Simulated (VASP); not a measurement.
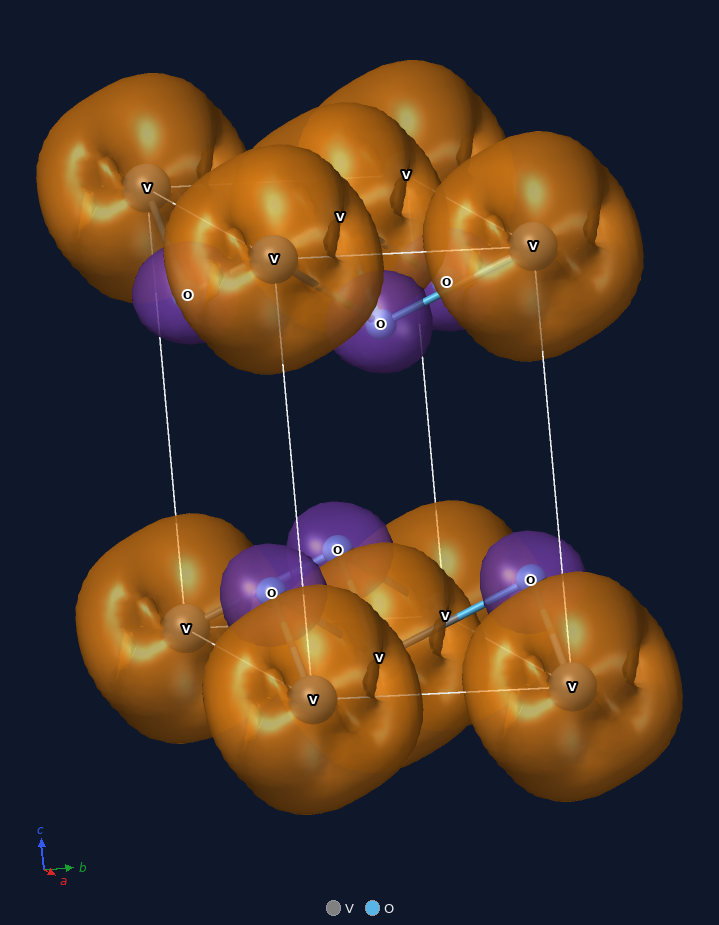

Figure. VO2. Isosurfaces of the magnetisation density (up minus down) at +0.02 (orange) and −0.02 e/Å³ (purple), seen slightly off an axis. Sticks mark near contacts.

Space group C2/m; a cell that goes back to a database of computed crystals (as listed there, or changed since), not necessarily the ambient phase; not relaxed (largest force 0.7 eV/Å); computed pressure about −6 GPa in this cell; spin-polarised.

The calculation used VASP, Kohn-Sham DFT of a periodic cell, PBE, VASP PAW PBE potentials, recommended.

> Where is the spin, and how is it ordered?

The largest spin moments sit on V: +1.0 μB (×2) in one cell of 6 atoms, with smaller moments on other sites: O (up to −0.05 μB): parallel main moments, as the calculation's own cell holds one site of this kind. The cell of the calculation (3 atoms) carries 1.0 μB of net spin moment.

Run time: the PBE single point behind this (3 atoms in its input) took 22 s of wall time on one MPI rank of Intel Xeon Platinum 8488C (Sapphire Rapids). Launch command: `mpirun -np 1 vasp_std > vasp.out`. The host was shared with other jobs.
